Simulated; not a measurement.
# Ge: single-point calculation

The run: single-point calculation of Ge (8 atoms in the cell). Method and program: DFT r2SCAN, scalar-relativistic, plane waves, PAW, no spin polarisation.

The structure derives from a Materials Project entry. It belongs to a series of runs on one base structure; here: the relaxed cell repeated 4 times.

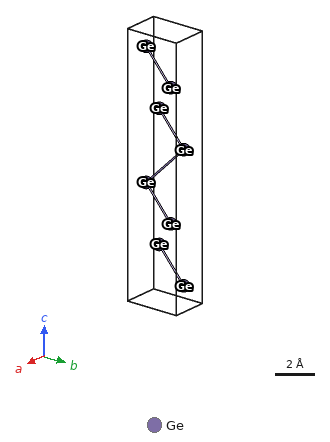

Fig. 1: The input geometry (ball-and-stick view of the cell of the calculation, seen at an oblique angle). An atom can appear more than once, as a periodic image.

**Input**
```yaml
crystal:
  lattice:
    - [0.0, 0.0, -2.8186432096]
    - [-2.5738610839, -2.5731635146, -1.4093216048]
    - [-10.2954443357, 10.2926540583, 0.0]
  atoms:
    - { symbol: Ge, position: [0.2502114235, 0.75, 0.0625] }
    - { symbol: Ge, position: [0.7502114235, 0.75, 0.8125] }
    - { symbol: Ge, position: [0.2502114235, 0.75, 0.5625] }
    - { symbol: Ge, position: [0.7502114235, 0.75, 0.3125] }
    - { symbol: Ge, position: [0.7497885765, 0.25, 0.4375] }
    - { symbol: Ge, position: [0.2497885765, 0.25, 0.1875] }
    - { symbol: Ge, position: [0.7497885765, 0.25, 0.9375] }
    - { symbol: Ge, position: [0.2497885765, 0.25, 0.6875] }
basis:
  ecutwfc: 500
kpoints:
  mp_grid: { grid: [22, 16, 4] }
hamiltonian:
  xc: r2scan
scf:
  occupations: { method: gaussian, width: 0.15 }
output:
  forces: true
  stress: true
  eigenvalues: true
  write_density: true
  write_potential: true
  elf: true
  volumetric_format: npy
```

Hardware: 2 threads of Intel Xeon (Granite Rapids), 192 GiB of memory available, shared host.

Command:
```bash
dft run input.yaml --threads 2 --pin off --max-ram 5120MiB --backend cpu --events-out ev --progress --plain --runs-dir out
```

**Log**
```
Warning: crystal.symmetry: narrowed to the stabiliser of the k-point mesh — unitary ops 16 → 8; excluded 8 operations that carry a point of the 22×16×4 mesh (shift [0, 0, 0]) off the mesh (the run samples exactly the mesh kpoints.mp_grid names, as under crystal.symmetry.detect: false, and its converged state has the mesh's symmetry, not the crystal's; ε∞, the Born charges and the force constants of a linear response (`dielectric:` by the response, `phonons.method: dfpt`) are averaged over those of the crystal's operations that the state keeps within a tolerance, where `mesh_tensors`, `unaveraged_element` or `gamma_mean_max_change_ev_ang2` stands beside them; a row that `dielectric.field_direction` solves alone is averaged likewise, with nothing beside; a Γ-centred mesh of equal divisions is mapped onto itself by every operation and keeps the whole group, as does a half-shifted one under kpoints.further_shifts: images)
Engine: dft, x86_64-unknown-linux-gnu
Pseudopotentials: kind: paw
Pseudopotential: Ge, paw, valence charge 14, recommended cutoff 500 eV (meta_gga), Ge.paw
Functional definition: r2SCAN
  parameter k0 = 0.174
  parameter k1 = 0.065
  parameter a1 = 4.9479
  exchange = r2scan_x(k0 = k0, k1 = k1, a1 = a1)
  correlation = r2scan_c
Crystal: 8 atoms, lattice volume = 149.342 Å³
Basis set: ecut = 500 eV, 3769 PW (Γ), exchange–correlation on 96×120×432 points (64 copies of the dense FFT grid, shifted against one another)
Bands: 68, of which v1, the nominal top of the filled ones, is band 56 counted from 1 (55 counted from 0)
Symmetry: 8 space group operations
k-points: 708 of 1408
Non-local potential: Ge, projectors of the file, l = 0: 2, l = 1: 2, l = 2: 3, l = 3: 1
PAW form: soft (Blöchl's): semilocal exchange-correlation on the pseudo side does not see the compensation charge
PAW frozen core: Ge, regenerated for the run's functional (the file was generated under x = pbe(κ = 0.804, μ = 0.2195149727645171), c = pbe(β = 0.06672455060314922))
PAW one-centre angular grid: Ge, 590 points (default); XC on 160 Gauss nodes
Initial density: superposition of atomic densities (neutral atoms: chi_scale 0, normalization atom), corrected by the library's trained network
Initial wavefunctions: pseudopotential atomic-orbital guess
Functional: x = r2scan, c = r2scan; τ floored in thin density (d = 2e-4 eV/Å³)
SCF iter   1: F=—  HF=-34420.256977 eV  |F-HF|=—  |Δ(HF+E_count)|=         —  Δρ=7.20e-3  dr2=2.43e-2  dr2_τ=6.96e-3  ethr=1.77e-3  ⟨swp⟩=5.3  Hψ=165274  notcnv=0  defer=103
preconditioner: auto → Kerker (q_TF=auto, 2.601 Å⁻¹)  [metal: Δε(μ)=0.002 eV  Ē_g=23.587 eV  σ=0.150 eV  W_gap=0.01  n_scr=50 (ndim 8)  ℏωp=32.2 eV  f_vac=0.000  D(μ)=2.77/eV (n_scr^D=14)]
SCF iter   2: F=—  HF=-34420.358445 eV  |F-HF|=—  |Δ(HF+E_count)|=   1.01e-1  Δρ=2.57e-3  dr2=4.36e-3  dr2_τ=9.03e-5  ethr=2.17e-5  ⟨swp⟩=2.0  Hψ=99408  notcnv=0  defer=2601
SCF iter   3: F=—  HF=-34420.360970 eV  |F-HF|=—  |Δ(HF+E_count)|=   2.52e-3  Δρ=1.71e-3  dr2=2.30e-3  dr2_τ=2.95e-5  ethr=3.90e-6  ⟨swp⟩=1.0  Hψ=44569  notcnv=0  defer=2601
SCF iter   4: F=—  HF=-34420.362406 eV  |F-HF|=—  |Δ(HF+E_count)|=   1.44e-3  Δρ=3.83e-4  dr2=2.00e-4  dr2_τ=2.01e-6  ethr=2.05e-6  ⟨swp⟩=2.0  Hψ=55942  notcnv=0  defer=2601
SCF iter   5: F=—  HF=-34420.362515 eV  |F-HF|=—  |Δ(HF+E_count)|=   1.09e-4  Δρ=7.33e-5  dr2=9.51e-6  dr2_τ=4.08e-8  ethr=1.79e-7  ⟨swp⟩=2.0  Hψ=55942  notcnv=0  defer=2601
SCF iter   6: F=—  HF=-34420.362504 eV  |F-HF|=—  |Δ(HF+E_count)|=   1.09e-5  Δρ=7.41e-6  dr2=7.43e-8  dr2_τ=5.66e-10  ethr=8.93e-11  ⟨swp⟩=10.2  Hψ=321446  notcnv=0
SCF iter   7: F=-34420.362504 eV  HF=-34420.362504 eV  |F-HF|=1.60e-9  |Δ(HF+E_count)|=   2.14e-8  Δρ=1.54e-6  dr2=2.60e-9  dr2_τ=5.07e-11  ethr=6.63e-11  ⟨swp⟩=5.0  Hψ=231161  notcnv=0
SCF 1 converged in 7 iterations: F = -34420.362504 eV  dr2 = 2.60e-9
  greatest PAW one-centre occupation: 0.998 electrons in one spin orbital (limit 2), on the Ge atom at site 7 (counted from 0), in its partial waves of l = 2
```

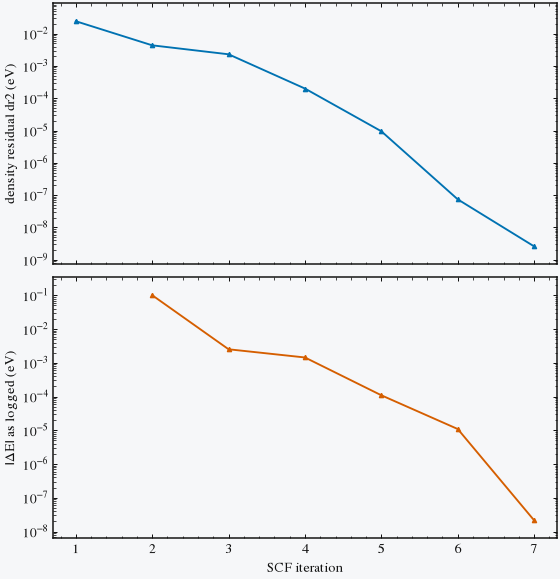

Fig. 2: Convergence of the self-consistent field: density residual dr2 and size of the energy change against the SCF iteration. The residual falls at every step.

```
SCF converged after 7 iterations
Free energy (F): -34420.362504 eV
Harris-Foulkes:  -34420.362504 eV  (|F-HF|=1.60e-9)
Internal energy: -34420.331394 eV  (E = F + TS)
E sigma→0 (E₀):  -34420.346949 eV
Entropy (-TS):   -0.031110 eV (-3.889 meV/atom)
Fermi energy:    10.956534 eV
--- Per-component energies (eV) ---
  E_band       = -974.255304
  E_kinetic    = 884.080248
  E_local      = -17217.488745  (includes V_loc(G=0)·N_el)
  E_nonlocal   = 3343.466322
  E_hartree    = 7550.674367
  E_xc         = -552.896132
  E_vxc        = -544.216751  (∫ρ·V_xc dr)
  E_paw        = -16255.689336  (= ΣΔE_a)
  E_vpaw       = -2572.483513  (= ΣTr[D̂ρ^β])
  E_aug_tail   = 0.000127  (compensation charges beyond the density's cutoff)
  E_vtau       = 31.042267  (kinetic-family band-sum trace: ∫τ·v_τ [+ j·A + Jᵃ·Aᵃ] dr)
  E_ewald      = -12163.792119
  E_core_change = -8.686126  (= ΣΔE_core)
  E_smearing   = -0.031110  (= −TS)
  E_closure    = -0.000000  (closes the sum)
  Σ components = -34420.362504   (vs F -34420.362504, Δ=0.00e0)
--- Forces (eV/Å), atoms counted from 1 ---
  atom   1  Ge    -0.00158347     0.00161487     0.00024920
  atom   2  Ge    -0.00158347     0.00161487     0.00024920
  atom   3  Ge    -0.00158347     0.00161487     0.00024920
  atom   4  Ge    -0.00158347     0.00161487     0.00024920
  atom   5  Ge     0.00158347    -0.00161487    -0.00024920
  atom   6  Ge     0.00158347    -0.00161487    -0.00024920
  atom   7  Ge     0.00158347    -0.00161487    -0.00024920
  atom   8  Ge     0.00158347    -0.00161487    -0.00024920
  max |Σ_I F_I| component: 2.17e-19 eV/Å
--- Stress (GPa, compression-positive) ---
       -0.273556       0.026839      -0.067642
        0.026839      -0.253007      -0.067087
       -0.067642      -0.067087       0.338541
  P = ⅓ Tr σ = -0.0627 GPa (-0.627 kbar)
--- Band table (eV; the first three rows and the last of 708) ---
  k-point 0: bands = ["-14.4698", "-14.4367", "-14.4367", "-14.4248", "-14.4248", "-14.4241", "-14.4241", "-14.4192", "-14.4040", "-14.4040", "-14.3874", "-14.3867", "-14.3589", "-14.3589", "-14.3575", "-14.3575", "-14.2970", "-14.2970", "-14.2922", "-14.2921", "-14.2799", "-14.2794", "-14.2734", "-14.2731", "-14.2659", "-14.2659", "-14.2649", "-14.2649", "-14.2600", "-14.2600", "-14.2492", "-14.2492", "-14.2237", "-14.2237", "-14.2221", "-14.2221", "-14.2015", "-14.1678", "-14.1678", "-14.1350", "-2.9106", "-2.1853", "-2.1853", "-0.0273", "-0.0267", "3.4292", "3.4292", "6.9232", "8.4812", "8.4840", "9.2735", "9.2735", "10.7730", "10.7730", "11.5795", "11.5801", "13.2056", "13.2060", "14.7567", "15.1863", "15.1863", "16.4548", "16.4548", "18.0072", "18.0072", "18.7506", "18.7507", "18.9663"]
  k-point 1: bands = ["-14.4677", "-14.4508", "-14.4262", "-14.4261", "-14.4229", "-14.4207", "-14.4197", "-14.4196", "-14.4103", "-14.3976", "-14.3881", "-14.3854", "-14.3796", "-14.3701", "-14.3425", "-14.3394", "-14.3088", "-14.3080", "-14.2891", "-14.2807", "-14.2784", "-14.2776", "-14.2726", "-14.2723", "-14.2702", "-14.2683", "-14.2657", "-14.2651", "-14.2598", "-14.2529", "-14.2519", "-14.2463", "-14.2348", "-14.2320", "-14.2134", "-14.2111", "-14.2028", "-14.1824", "-14.1546", "-14.1374", "-2.8652", "-2.5024", "-1.7781", "-0.6974", "0.7265", "2.4633", "4.4389", "6.4062", "8.5324", "8.9028", "8.9289", "9.7135", "10.2016", "10.8697", "11.3306", "12.3728", "12.5300", "13.9412", "14.1848", "14.9823", "15.5785", "16.2306", "16.6773", "17.3281", "18.2849", "18.7357", "18.7386", "18.8270"]
  k-point 2: bands = ["-14.4613", "-14.4613", "-14.4267", "-14.4267", "-14.4211", "-14.4211", "-14.4160", "-14.4160", "-14.4002", "-14.4002", "-14.3920", "-14.3920", "-14.3795", "-14.3795", "-14.3260", "-14.3260", "-14.3222", "-14.3222", "-14.2837", "-14.2837", "-14.2750", "-14.2750", "-14.2707", "-14.2707", "-14.2698", "-14.2698", "-14.2681", "-14.2681", "-14.2554", "-14.2554", "-14.2445", "-14.2445", "-14.2410", "-14.2410", "-14.2069", "-14.2069", "-14.1972", "-14.1972", "-14.1441", "-14.1441", "-2.7291", "-2.7291", "-1.2818", "-1.2818", "1.5589", "1.5589", "5.4591", "5.4591", "8.6814", "8.6814", "9.5767", "9.5767", "10.2464", "10.2464", "11.9089", "11.9089", "13.2435", "13.2435", "14.7347", "14.7347", "15.6412", "15.6412", "17.2859", "17.2859", "18.1301", "18.1301", "18.7882", "18.7882"]
  k-point 707: bands = ["-14.4278", "-14.4278", "-14.4276", "-14.4276", "-14.3760", "-14.3760", "-14.3759", "-14.3759", "-14.3623", "-14.3623", "-14.3621", "-14.3621", "-14.3347", "-14.3347", "-14.3347", "-14.3347", "-14.3199", "-14.3199", "-14.3196", "-14.3196", "-14.3053", "-14.3053", "-14.3053", "-14.3053", "-14.2432", "-14.2432", "-14.2431", "-14.2431", "-14.2368", "-14.2368", "-14.2367", "-14.2367", "-14.2024", "-14.2024", "-14.2023", "-14.2023", "-14.1792", "-14.1792", "-14.1789", "-14.1789", "2.4300", "2.4300", "2.4300", "2.4300", "4.6739", "4.6739", "4.6772", "4.6772", "7.2322", "7.2322", "7.2365", "7.2365", "8.8430", "8.8430", "8.8453", "8.8453", "10.4634", "10.4634", "10.4678", "10.4678", "13.6147", "13.6147", "13.6198", "13.6198", "14.4422", "14.4422", "14.4474", "14.4474"]
```

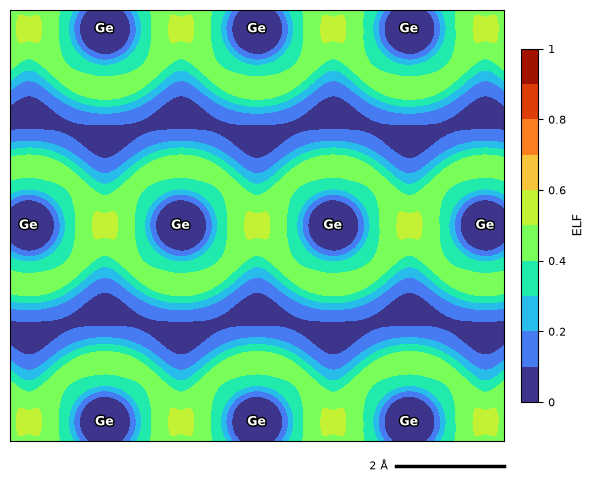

Fig. 3: Electron localisation function on the (001) plane of the calculation cell. The section cuts through Ge sites. Ge–Ge (2.82 Å): the ELF is about 0.50 at the midpoint (metallic bonding. The plotted fields are those of the smooth pseudo-waves, so they aren't physical inside the PAW spheres.

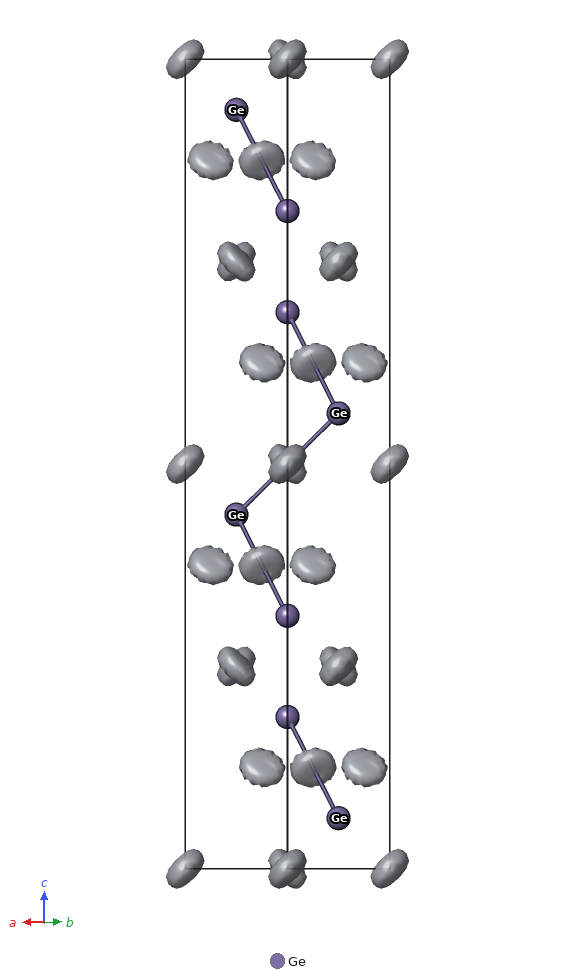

Fig. 4: Isosurface of the electron localisation function at 0.6 (grey), seen along [110]. Core shells and regions of very low density are left out. Sticks mark near contacts. The outline is the calculation cell. The ELF exceeds this value in 16 regions between bonded Ge–Ge atoms (shared pairs), counted in one cell of 8 atoms. Along the contacts the grid gives the following. Ge–Ge (2.67 Å): the ELF peaks at about 0.65 between the atoms. Ge–Ge (2.82 Å): the ELF is about 0.50 at the midpoint, as expected for nearly free electrons, as in a simple metal.

**Key numbers**

| quantity | value |
| --- | --- |
| outcome | converged |
| space group (tolerance 0.01 Å) | I4₁/amd (141) |
| electrons treated | 112 |
| free energy | −34420.3625 eV |
| Fermi energy | 10.957 eV |
| gap on the k-point mesh | none (metallic) |
| pressure | −0.06 GPa |
| largest force (length of the vector) | 0.002 eV/Å |
| wall time | 3.5 min (CPU time 6.9 min) |
| peak memory | 4.5 GiB |

The program warns: the k-point mesh lowers the symmetry that the run can use.
